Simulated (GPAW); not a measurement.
System: zincblende GaAs, space group F-43m (No. 216), 2 atoms in the primitive cell.

```cif
data_structure
_symmetry_space_group_name_H-M 'F-43m'
_symmetry_Int_Tables_number 216
_cell_length_a 5.6537
_cell_length_b 5.6537
_cell_length_c 5.6537
_cell_angle_alpha 90.000
_cell_angle_beta 90.000
_cell_angle_gamma 90.000
_cell_volume 180.72
loop_
_atom_site_label
_atom_site_type_symbol
_atom_site_symmetry_multiplicity
_atom_site_Wyckoff_symbol
_atom_site_fract_x
_atom_site_fract_y
_atom_site_fract_z
_atom_site_occupancy
As1 As 4 c 0.25000 0.25000 0.25000 1
Ga1 Ga 4 a 0.00000 0.00000 0.00000 1
```

GPAW; vdW-DF2, GPAW PAW data sets (gpaw-data 1.2.1), spin-orbit coupling, no magnetisation, 8×8×8 k mesh, 600 eV cutoff, Fermi-Dirac smearing of 0.05 eV.

What does the calculation give for the electronic structure? The path is Γ–X–W–K–Γ–L–U–W–L–K|U–X.

The material is gapped. The gap along this path is 0.26 eV and direct: both edges lie at Γ. The valence-band top at Γ is fourfold; a twofold level follows 0.36 eV lower. The direct gaps are 1.99 eV at L, 4.25 eV at K and 0.26 eV at Γ.

Spin-orbit coupling was added after a scalar SCF, so levels and gaps hold it while energy, forces, pressure and moments don't. This program's spin-orbit splittings come out too wide for heavy elements. The PAW data sets were made with another functional. LDA, GGA and most meta-GGA functionals understate gaps. The potentials hold the d shell of Ga in the core, which widens gaps.

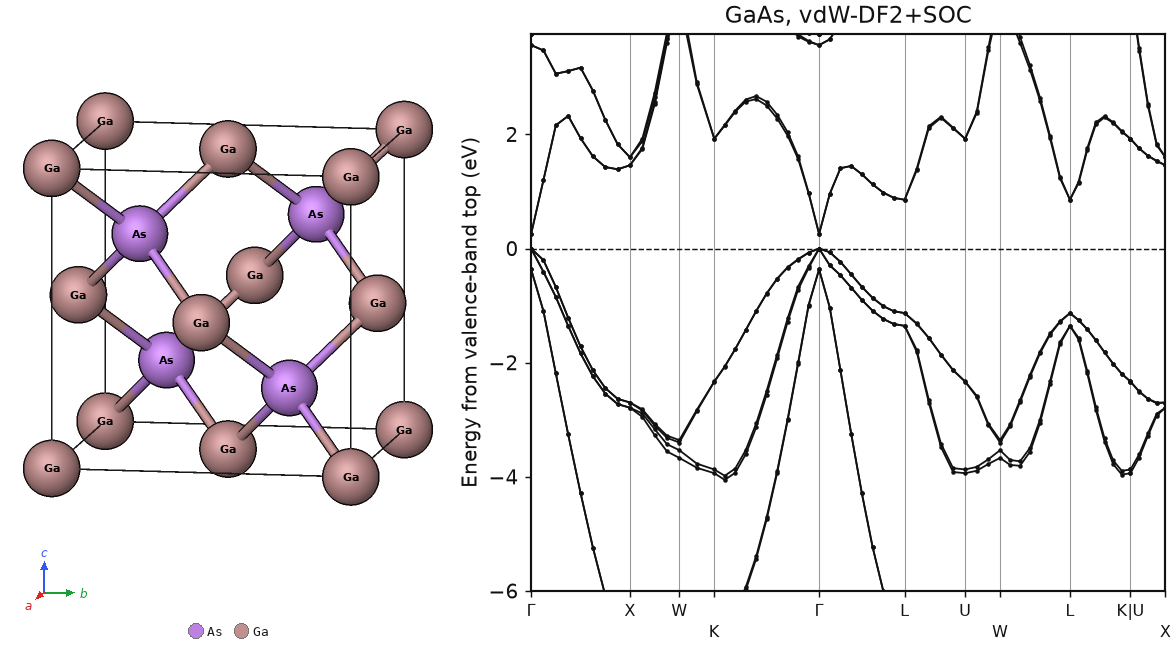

Band structure, beside the structure. Energies are counted from the top of the valence band. The path has few k points, so lines between them are rough.

The vdW-DF2 band structure behind this (2 atoms in its input) took 13 s (wall time) on one thread of AMD EPYC 9R45 (Zen 5). The host was shared, so the time is rough.
